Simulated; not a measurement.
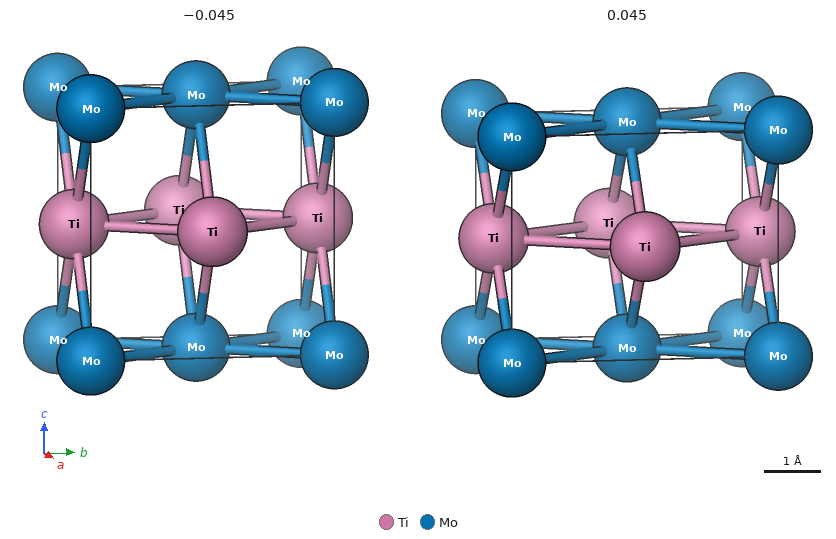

Solid TiMo (set up in Cmmm), under biaxial strain in the a–b plane (c relaxed, atoms fixed by symmetry), with energies (extrapolated to zero smearing) counted from the relaxed crystal, which is the row at zero. The picture shows the first and the last member. The picture is a ball-and-stick view of the cell of the calculation, seen slightly off an axis.

Computed with an electronic-structure code: DFT PBE, scalar-relativistic, plane waves, PAW. Set-up: plane-wave cutoff 420 eV; k-point mesh 14 × 10 × 10; occupations gaussian; smearing width 0.1 eV; no spin polarisation; force threshold 0.008 eV/Å.

```
strain  energy (meV/atom)  a (Å)  b (Å)  c (Å)
−0.045              44.89  3.041  4.453  4.564
 −0.03                  ?      ?      ?      ?
−0.015               5.34  3.136  4.593  4.378
   0.0               0.00  3.184  4.663  4.299
 0.015               4.95  3.232  4.733  4.230
  0.03              19.05  3.280  4.803  4.161
 0.045              40.27  3.327  4.873  4.089
```

Question: Fill in the missing row.

Answer: A parabola through three neighbouring rows (−0.045, −0.015, 0.0) gives, with Lagrange weights, (0.3333)(44.89) + (1.0000)(5.34) + (−0.3333)(0.00) = 20.30 meV/atom. The calculation gives 20.33 meV/atom (a = 3.089 Å, b = 4.523 Å, c = 4.470 Å). The estimate is 0.03 meV/atom too low. From the first member to the last: Mo–Mo 3.041 → 3.327 Å, Ti–Ti 3.041 → 3.327 Å, Ti–Ti 2.696 → 2.950 Å.

The whole series:

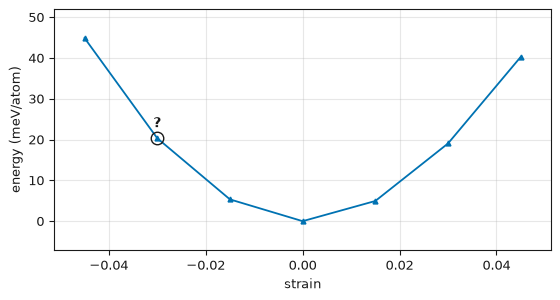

Wall time of the runs with 4 atoms in the input, where recorded: PBE single point, 19 s; PBE cell relaxation (6 runs), 58 to 88 s each. They ran on one thread (processor not recorded). This isn't a like-for-like benchmark. The program was a development build.
